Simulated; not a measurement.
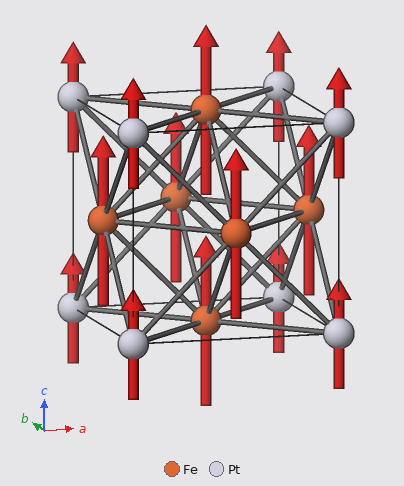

A ball-and-stick rendering, viewed slightly off an axis. One simulation cell is framed, with atoms on its boundary repeated. Arrows are the site magnetic moments above 0.25 μB; longer means larger, and red and blue are up and down (without spin-orbit coupling the axis itself is arbitrary).

This is the state reached for Fe3Pt. Run with an electronic-structure code, DFT PBEsol, scalar-relativistic, plane waves, PAW and these settings: a kinetic-energy cutoff of 420 eV, the zone sampled with 12×12×12 points, Gaussian smearing of 0.1 eV, collinear spins.

**What order do the moments form, and how large are they?**

Ferromagnetic (within this cell). Site moments: 3 Fe +2.6 μB and 1 Pt +0.4 μB. The net spin moment of the whole cell is 7.9 μB.

Origin of the cell: a structure as deposited in the Crystallography Open Database, with elements exchanged, so it need not be a known form of the compound. The picture shows the end point of a geometry optimisation with the program, DFT PBEsol, scalar-relativistic, plane waves, PAW.

Cost: the PBEsol cell relaxation behind this (4 atoms in its input) needed 93 s of wall time on one thread of Arm Neoverse V1, with a peak memory of 0.56 GiB. Command: `dft run input.yaml --threads 1 --pin off --max-ram 2560MiB --backend cpu --events-out ev --progress --plain --runs-dir out`. The host was shared, and the program was a development build.
